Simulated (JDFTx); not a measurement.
## Energy of MgO along an even scaling of the cell

System: MgO (4 atoms in the cell).
Method: Kohn-Sham DFT of a periodic cell, PBE, PseudoDojo-SR-PBE-0.5-standard, no spin polarisation (JDFTx 1.7.0 (patched build)).

The 7 runs differ only in the geometry, by an even scaling of the cell at fixed fractional positions. The structure derives from a Materials Project entry.

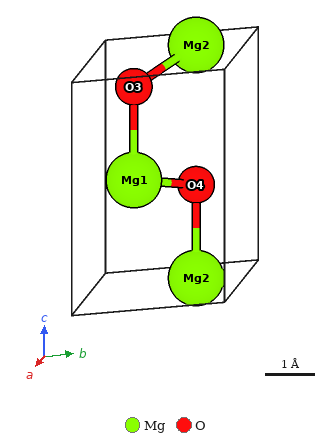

Figure 1. The structure of run 4 (ball-and-stick view of the cell of the calculation, seen slightly off an axis; atoms are numbered from 1 in the order of the input).

## Input of run 4
```
lattice \
    6.2508114831    -3.1254057416     0.0000000000 \
    0.0000000000     5.4133615386     0.0000000000 \
    0.0000000000     0.0000000000     9.4162816677
coords-type Lattice
ion Mg     0.6666666667     0.3333333333     0.5021597400 1
ion Mg     0.3333333333     0.6666666667     0.0021597400 1
ion O      0.6666666667     0.3333333333     0.9024402600 1
ion O      0.3333333333     0.6666666667     0.4024402600 1

ion-species pseudo/Mg.upf
ion-species pseudo/O.upf
elec-cutoff 42 336
elec-ex-corr gga-PBE
kpoint-folding 9 9 6
elec-smearing Fermi 0.0018374661
elec-n-bands 23
electronic-SCF nIterations 100 energyDiffThreshold 1e-09
electronic-minimize nIterations 30 energyDiffThreshold 1e-7
forces-output-coords Cartesian

dump-name run.$VAR
dump End Ecomponents EigStats BandEigs Kpoints Forces Stress ElecDensity Dtot KEdensity
```

Command:
```bash
jdftx -c 1 -i MgO.in -o MgO.out
```

Run 5 differs from it as follows:
```diff
-    6.2508114831    -3.1254057416     0.0000000000 \
-    0.0000000000     5.4133615386     0.0000000000 \
-    0.0000000000     0.0000000000     9.4162816677
+    6.2922087921    -3.1461043960     0.0000000000 \
+    0.0000000000     5.4492126597     0.0000000000 \
+    0.0000000000     0.0000000000     9.4786429664
```

## Results, with one run withheld

```csv
run,volume per atom (Å³),"free energy per atom, from the lowest run given (meV)",pressure (GPa),gap on the mesh (eV)
1,11.096,35.81,12.17,3.84
2,11.332,20.24,8.88,3.72
3,11.568,9.29,5.90,3.60
4,11.804,2.52,3.21,3.49
5,12.040,?,?,?
6,12.276,0.00,−1.45,3.28
7,12.512,3.56,−3.45,3.18
```

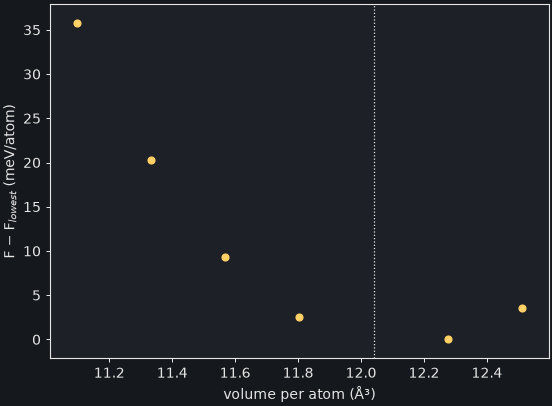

Figure 2. Free energy per atom of the runs given; the dotted line marks run 5.

Estimate the energy of run 5 from the others.

A cubic polynomial in V^(−2/3) (the Birch–Murnaghan form), fitted to the 6 runs given, misses them by under 0.01 meV per atom. With x = V^(−2/3) − 0.19351 Å⁻², it reads F = 3.7841 + 2209.8 x + 2.7421e+05 x² + 36129 x³ (meV per atom). At run 5 it gives −0.46 meV per atom, and the run itself gives −0.46. The slope of the fit gives a pressure −dF/dV of 0.82 GPa there, and the run prints 0.77 GPa. The two needn't agree exactly: the fit is approximate, and the printed stress carries an error of its own. The fit has its minimum at 12.125 Å³ per atom, where V d²F/dV² gives 115 GPa. Cell shape and fractional positions are held, so this is the stiffness under even scaling; the relaxed bulk modulus wasn't computed. The gap on the mesh goes, without turning, from 3.84 eV in run 1 to 3.18 eV in run 7; run 5 has 3.38 eV. These are gaps of this functional on this mesh, which can miss the band edges; they aren't the measured gap.

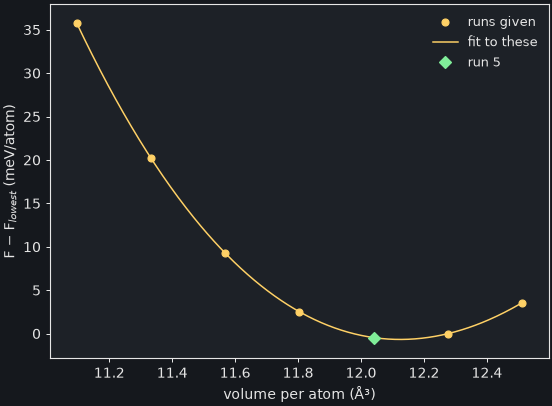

Figure 3. The fit and the withheld run.

## Some lines of the output (run 5)
```
[...]
unit cell volume = 325
     Etot =     -151.0584493069499104
        F =     -151.0584493069499104
	HOMO-LUMO gap: +0.124291
	Optical gap  : +0.124291 at state 0 ( [ +0.000000 +0.000000 +0.000000 ] spin 0 )
```

Cost: 7 timed runs behind this (PBE equation of state; inputs of 4 atoms) took 2 to 2.8 min of wall time each (median 2.4 min), on one thread of Arm Neoverse V2. The hosts were shared with other jobs.
